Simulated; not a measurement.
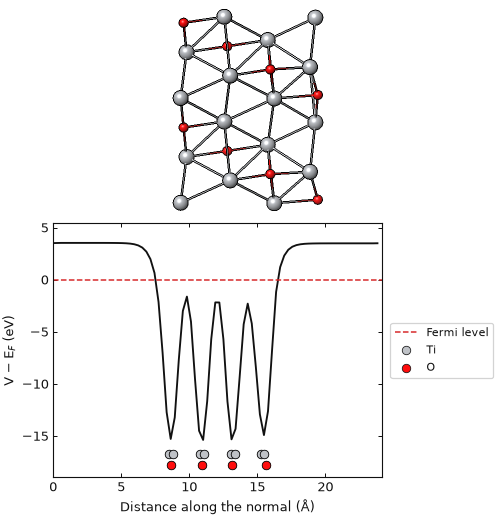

Plane-averaged electrostatic potential energy of an electron across the slab; circles at the bottom mark the heights of the atoms (positions after relaxation). The structure is drawn too. System: a (101) slab cut from Ti₂O (P-3m1), ended by Ti₂O planes, 24 atoms in the cell. DFT PBE, scalar-relativistic, plane waves, PAW, no spin polarisation, 5×6×1 k mesh, Gaussian smearing of 0.1 eV.

The work function is 3.49 eV on the top face and 3.53 eV on the bottom face. The two vacuum levels nearly agree, so the slab has next to no dipole along its normal. The outermost atoms are 7.1 Å apart, which leaves 17.0 Å of vacuum in a cell 24.1 Å high.

The PBE relaxation behind this (24 atoms in its input) needed 1.7 min on 4 threads of AMD EPYC 9R45 (Zen 5), with a peak memory of 3 GiB. The host was shared, and the program was a development build.
